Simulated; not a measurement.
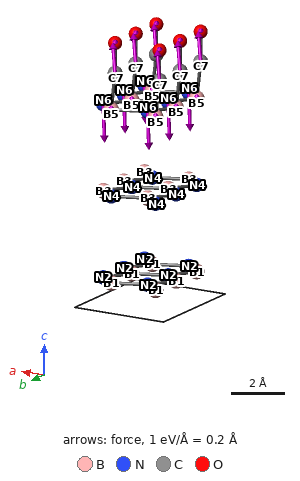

Starting geometry of a slab of composition B$_{3}$CN$_{3}$O (cut from the P6_3/mmc phase) with the computed forces as purple arrows. A ball-and-stick model of the 2 × 3 repeat of the cell, outlined in the plane, without the vacuum, seen from a free direction.

Case: CO put at a bridge N-N site. The slab is the (0 0 1) face of BN with CO on it. 2 atoms are held fixed.

All numbers below come from DFT PBE+D3(BJ), scalar-relativistic, plane waves, PAW. Set-up: plane-wave cutoff 420 eV; k-point mesh 12 × 12 × 1; occupations gaussian; smearing width 0.05 eV; no spin polarisation; dipole correction; atoms relaxed in a fixed cell; force threshold 0.03 eV/Å; at most 70 steps.

> Is this structure relaxed? If not, where do the atoms go?

It isn't relaxed: the largest force vector, on an N atom, is 7.35 eV/Å. The final displacements follow the starting forces only in part (cosine between the two patterns 0.48). The largest moves, 1.86 Å, are those of C and O atoms. Largest moves by element: C 1.86 Å, O 1.84 Å, B 0.14 Å, N 0.14 Å. The cell doesn't change. Near-neighbour distances that change, for instance: C–N 1.955 → 3.522 Å, B–C 1.665 → 3.219 Å, C–O 1.150 → 1.134 Å. Near contacts open: B–C (1.67 → 3.22 Å). After 15 accepted moves (16 points after the start) the energy has fallen by 3.242 eV per cell of the calculation. Largest force component: 7.2 eV/Å at the start, 0.0075 eV/Å at the end. The line search rejected the trial step at point 11 of the run, counted from 0.

Limits of the set-up: the periodic images lie only 2.5 Å apart, so the values are limited by the cell's size.

The PBE+D3(BJ) relaxation behind this (8 atoms in its input) needed 3.2 min of wall time on one thread of Intel Xeon 6975P-C (Granite Rapids), with a peak memory of 0.51 GiB. The command was `dft run input.yaml --threads 1 --pin off --max-ram 2560MiB --backend cpu --events-out ev --progress --plain --runs-dir out`. The host was shared, and the program was a development build.
